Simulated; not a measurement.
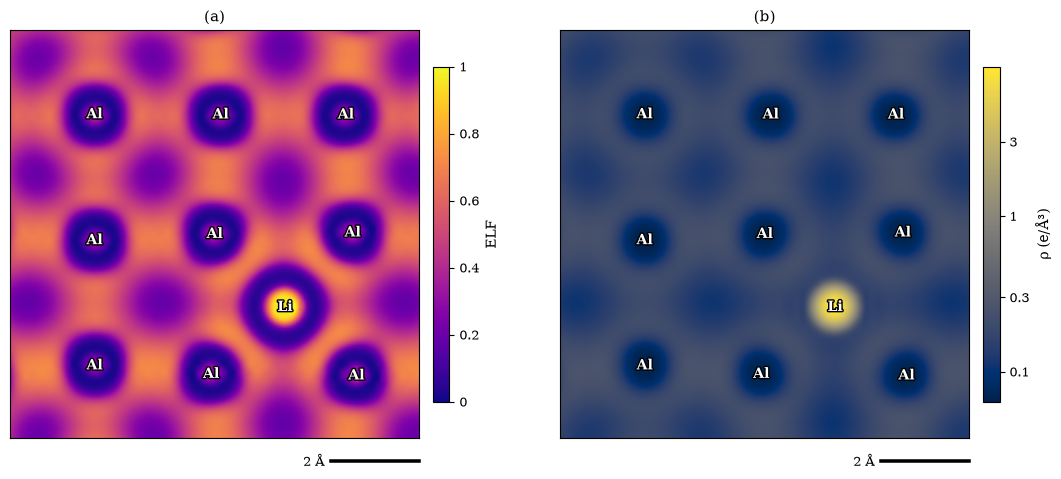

*LiAl$_{27}$ (cell with a defect). (a) ELF; (b) valence electron density on the (101) plane of the calculation cell.*

Theory: DFT PBE, scalar-relativistic, plane waves, PAW.

Core electrons are frozen (PAW), and the valence fields are smoothed inside the atomic spheres.

```
Al Li
1.0
    -6.06243   -6.06243    0.00000
    -6.06243    0.00000   -6.06243
     0.00000   -6.06243   -6.06243
Al Li
27 1
Direct
  0.66718 0.66576 0.66595
  0.33959 0.66420 0.66448
  0.01578 0.65150 0.65184
  0.66800 0.33082 0.66709
  0.33100 0.33556 0.66766
  0.99870 0.33407 0.66783
  0.64426 0.02338 0.64087
  0.33172 0.99910 0.66765
  0.01965 0.01648 0.64821
  0.66768 0.66649 0.33214
  0.33133 0.66772 0.33521
  0.99867 0.66788 0.33380
  0.66741 0.33370 0.33306
  0.33129 0.33451 0.33411
  0.99874 0.33364 0.33313
  0.66733 0.99921 0.33399
  0.33109 0.99917 0.33545
  0.00202 0.00030 0.33001
  0.64570 0.64191 0.02241
  0.33178 0.66771 0.99905
  0.01824 0.64915 0.01566
  0.66735 0.33432 0.99917
  0.33082 0.33573 0.99916
  0.00236 0.32895 0.00075
  0.64156 0.02612 0.02665
  0.33860 0.99808 0.99819
  0.00133 0.99984 0.00004
  0.81706 0.84291 0.83962
```

### What does the map show?

- The section cuts through Al and Li sites.
- Li–Al (2.25 Å): the density is about 0.22 e/Å³ at the midpoint; the ELF peaks at about 0.70 in the valence shell of Al, 1.0 Å from its nucleus, and is about 0.60 at the midpoint.
- Al–Al (2.65 Å): ρ at the midpoint is about 0.26 e/Å³; the ELF peaks at about 0.70 between the atoms.
- Li–Al (2.30 Å): ρ at the midpoint is about 0.21 e/Å³; the ELF peaks at about 0.70 in the valence shell of Al, 1.0 Å from its nucleus, and is about 0.60 at the midpoint.
- Al–Al (2.68 Å): the density is about 0.25 e/Å³ at the midpoint; the ELF peaks at about 0.70 between the atoms.
- Al–Al (2.73 Å): the density is about 0.23 e/Å³ at the midpoint; the ELF peaks at about 0.70 between the atoms.
- Between the atoms the lowest density in this plane is 0.11 e/Å³.
- The features right at Li lie inside the PAW spheres, where the map follows smoothed inner orbitals and isn't to be read closely.

Cost: a run of the PBE relaxation behind this (28 atoms in its input) needed 35 s on 4 threads of Intel Xeon 6975P-C (Granite Rapids), with a peak memory of 1.2 GiB. The command was `dft run input.yaml --threads 4 --pin off --max-ram 8192MiB --backend cpu --events-out ev --progress --plain --runs-dir out`. The host was shared, and the program was a development build.
